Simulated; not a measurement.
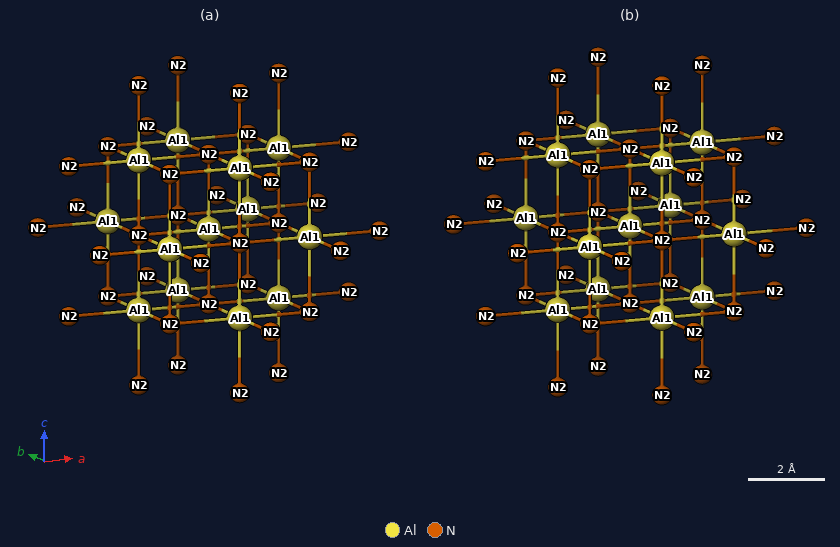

Left: a symmetric starting cell of AlN. Right: the same structure after one change, at the same scale. A ball-and-stick model of the conventional cell (4 times the calculation's cell), seen slightly off an axis. Lengths and directions refer to the drawn axes.

The calculation used an electronic-structure code, DFT PBEsol, scalar-relativistic, plane waves, PAW. Set-up: plane-wave cutoff 420 eV; k-point mesh 10 × 10 × 10; occupations gaussian; smearing width 0.02 eV; no spin polarisation.

### What was changed?

All lengths are scaled by +3.2 % (volume +9.9 %), the atoms keeping their fractional coordinates. No relaxation follows. The starting cell wasn't computed here and needn't be at equilibrium, so the pressure needn't be due to the change alone.

### How do the computed properties respond?

The pressure is −23.5 GPa (not all of it need come from the change, since the unchanged cell can be under pressure at this level too). All forces vanish by symmetry. Some distances before and after: Al–N 2.035 → 2.100 Å. The space group stays Fm-3m (No. 225).

Timing: the PBEsol single point behind this (2 atoms in its input) took 2.1 s of wall time on one thread (processor not recorded). The command was `dft run input.yaml --threads 1 --pin off --max-ram 1331MiB --backend cpu --events-out ev --progress --plain --runs-dir out`. The program was a development build.
